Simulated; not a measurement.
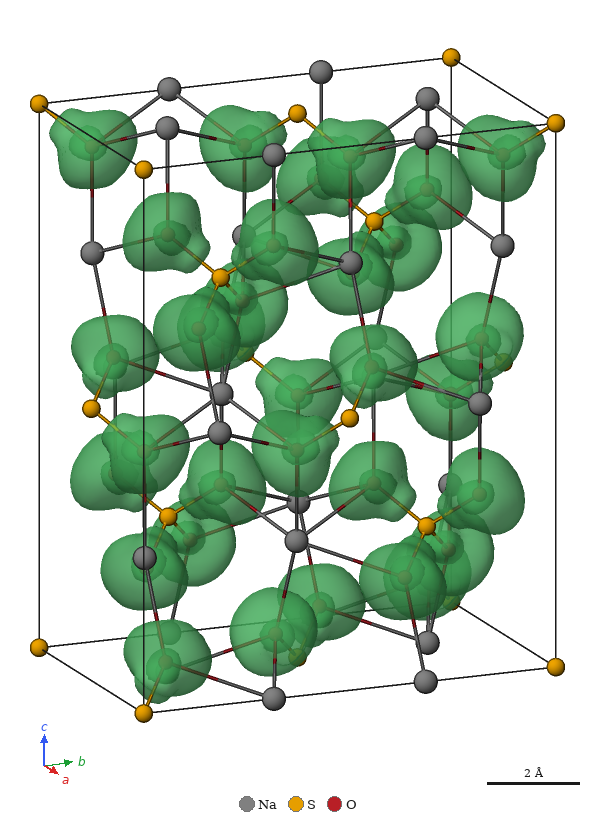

Na₂SO₄. Isosurface of the electron localisation function at 0.7 (green), seen slightly off an axis. Only the valence region is drawn (cores and ρ < 0.01 e/Å³ removed). Sticks mark near contacts.

Space group Fddd; computed pressure about 3 GPa in this cell.

These are results of DFT, PBE, plane-wave PAW, default files, scalar-relativistic, frozen cores, not measurements.

Core electrons are frozen (PAW), and the valence fields are smoothed inside the atomic spheres.

Q: Where are the electrons localised?

A: The surface consists of 32 regions on O in which the atom's valence shell and bonds are merged, counted in one cell of 56 atoms. Any copies at cell faces, edges or corners count once. Profiles from the grid: S–O (1.50 Å): the ELF peaks at about 0.85 between the atoms; a polar covalent bond. Na–O (2.32 Å): the ELF is about 0.10 at the midpoint; a largely ionic contact.

Q: Metal or insulator at this level of theory?

A: It is gapped, with a Kohn–Sham gap of 5.2 eV at the computed k-points (the band edges may lie off the mesh, which would make the gap smaller).

The run behind this (14 atoms in its input) took 18 s of wall time on one thread of AMD EPYC 9R45 (Zen 5), with a peak memory of 0.64 GiB. The command was `dft run input.yaml --threads 1 --pin off --max-ram 3072MiB --backend cpu --events-out ev --progress --plain --runs-dir out`. The host was shared, and the program was a development build.
